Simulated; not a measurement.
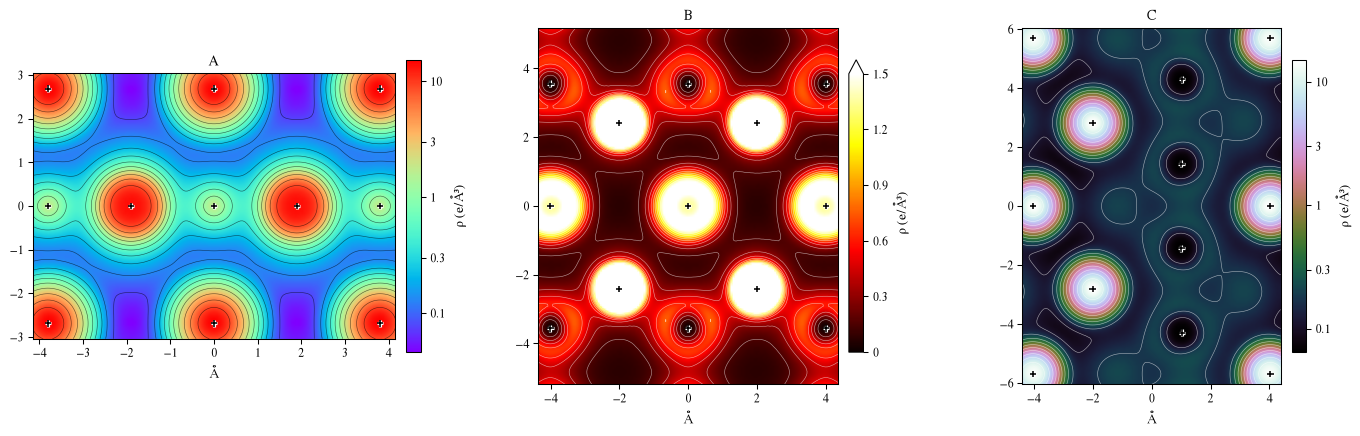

The valence pseudo-density of 3 systems, each on a plane through atoms (crosses mark nuclei in the plane).

These are results of an electronic-structure code, DFT PBE, scalar-relativistic, plane waves, PAW, not measurements.

System 1: Eu₇GdAl₁₆ (cell with a defect), the (011) plane of the calculation cell. Built by placing these elements on a known structure type; no Hubbard U on the f states and no spin–orbit coupling; spin-polarised.

```
CELL_PARAMETERS angstrom
8.05783 0.00000 0.00000
0.00000 -8.05783 0.00000
0.00000 0.00000 -8.05783
ATOMIC_POSITIONS crystal
Gd 0.75000 0.75000 0.75000
Eu 0.25000 0.25000 0.75000
Eu 0.25000 0.75000 0.25000
Eu 0.75000 0.25000 0.25000
Eu 0.49766 0.00234 0.00234
Eu 0.00234 0.49766 0.00234
Eu 0.00234 0.00234 0.49766
Eu 0.49766 0.49766 0.49766
Al 0.12414 0.37586 0.37586
Al 0.62727 0.87273 0.37880
Al 0.62727 0.37880 0.87273
Al 0.12120 0.87273 0.87273
Al 0.12414 0.12414 0.12414
Al 0.62727 0.62727 0.12120
Al 0.62727 0.12120 0.62727
Al 0.12120 0.62727 0.62727
Al 0.37586 0.37586 0.12414
Al 0.87273 0.87273 0.12120
Al 0.87273 0.37880 0.62727
Al 0.37880 0.87273 0.62727
Al 0.37586 0.12414 0.37586
Al 0.87273 0.62727 0.37880
Al 0.87273 0.12120 0.87273
Al 0.37880 0.62727 0.87273
```

System 2: LaNi₂P₂, the (100) plane of the conventional cell. Space group I4/mmm; a generated structure, not necessarily the stable one; computed without spin polarisation.

```xyz
10
Lattice="4.0102 0.0000 0.0000 0.0000 4.0102 0.0000 0.0000 0.0000 9.6738" Properties=species:S:1:pos:R:3 pbc="T T T"
La    0.0000    0.0000    0.0000
La    2.0051    2.0051    4.8369
Ni    0.0000    2.0051    2.4185
Ni    2.0051    0.0000    7.2554
Ni    2.0051    0.0000    2.4185
Ni    0.0000    2.0051    7.2554
P     0.0000    0.0000    3.5630
P     2.0051    2.0051    8.3999
P     0.0000    0.0000    6.1108
P     2.0051    2.0051    1.2739
```

System 3: EuH₃Pd, the (011̄) plane of the conventional cell. Space group Pm-3m; no Hubbard U on the f states and no spin–orbit coupling; spin-polarised.

```cif
data_structure
_symmetry_space_group_name_H-M 'P 1'
_symmetry_Int_Tables_number 1
_cell_length_a 3.8056
_cell_length_b 3.8056
_cell_length_c 3.8056
_cell_angle_alpha 90.000
_cell_angle_beta 90.000
_cell_angle_gamma 90.000
_cell_volume 55.11
loop_
_atom_site_label
_atom_site_type_symbol
_atom_site_fract_x
_atom_site_fract_y
_atom_site_fract_z
_atom_site_occupancy
Eu1 Eu 0.50000 0.50000 0.50000 1
H1 H 0.50000 0.00000 0.00000 1
H2 H 0.00000 0.50000 0.00000 1
H3 H 0.00000 0.00000 0.50000 1
Pd1 Pd 0.00000 0.00000 0.00000 1
```

Match each panel to its system.

Answer. Panel A is system 3, EuH₃Pd: the plane holds Eu, H and Pd. Pd–H (1.90 Å): ρ at the midpoint is about 0.88 e/Å³. Panel B is system 2, LaNi₂P₂: the plane holds La, Ni and P. Ni–P (2.31 Å): the density is about 0.51 e/Å³ at the midpoint. Panel C is system 1, Eu₇GdAl₁₆: the plane holds Gd, Eu and Al. Gd–Al (3.30 Å): ρ at the midpoint is about 0.14 e/Å³.

Wall-clock times: PBE cell relaxation (2 runs, 5 atoms), 4.1 to 18 s each; PBE relaxation (24 atoms), 38 s. They ran on 8 threads of Intel Xeon Platinum 8375C (Ice Lake) or Intel Xeon Platinum 8488C (Sapphire Rapids). Launch command: `dft run input.yaml --threads 8 --pin off --max-ram 14336MiB --backend cpu --events-out ev --progress --plain --runs-dir out`. Each time covers all that its run computed. The hosts were shared, so the times are rough. The program was a development build.
